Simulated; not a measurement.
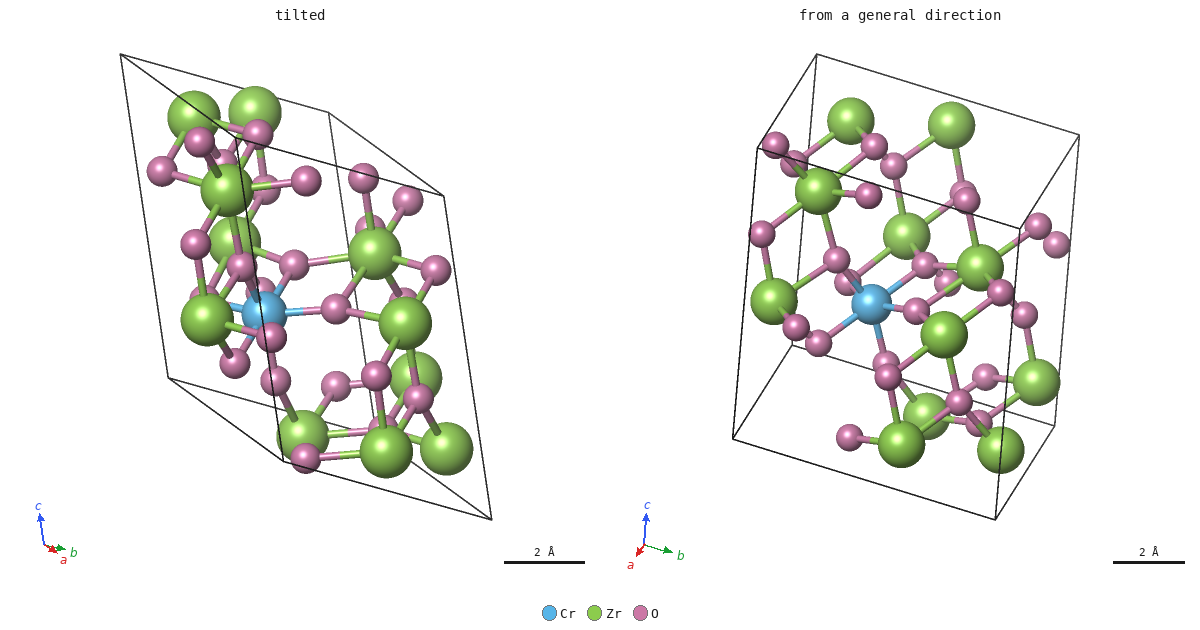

The image is a ball-and-stick drawing of a crystal, viewed slightly off an axis and from a general direction. Atoms at the boundary of the supercell (the box) are drawn once for each face, edge or corner they touch. The host is ZrO$_{2}$, in a cell of 30 sites, and the cell carries a charge of +1.

Question: Describe the defect.

Answer: Chromium on a zirconium site (a substitutional impurity). It is bonded to six O in a distorted octahedral arrangement at about 1.9 to 2.0 Å. Not all metal-metal contacts are counted.

The numbers come from DFT PBE, scalar-relativistic, plane waves, PAW, using an energy cutoff of 420 eV, a 2×2×2 k-point mesh, Gaussian smearing of 0.01 eV, collinear spins.

Question: Is the defect magnetic?

Answer: Yes, 1.0 μB in the cell.

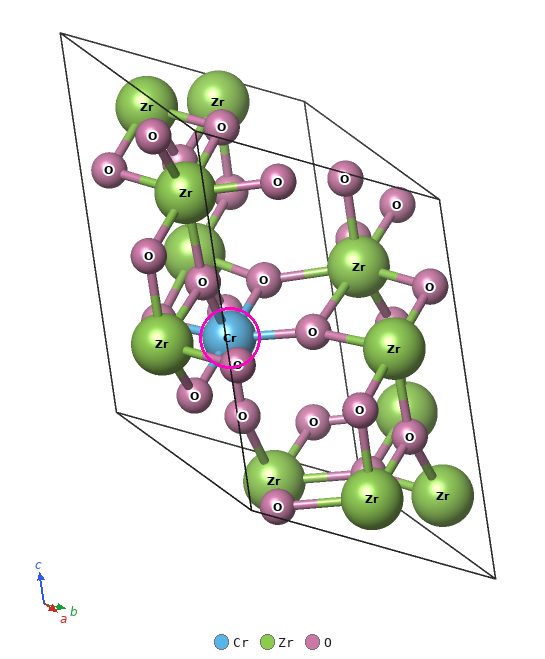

The same cell with a ring at the defect's site.

The atoms were relaxed in the host's cell with the program, DFT PBE, scalar-relativistic, plane waves, PAW.

Timing: the PBE relaxation behind this (30 atoms in its input) took 60 s of wall time on 4 threads of Arm Neoverse V1, with a peak memory of 1.7 GiB. The machine was shared with other jobs. The program was a development build.
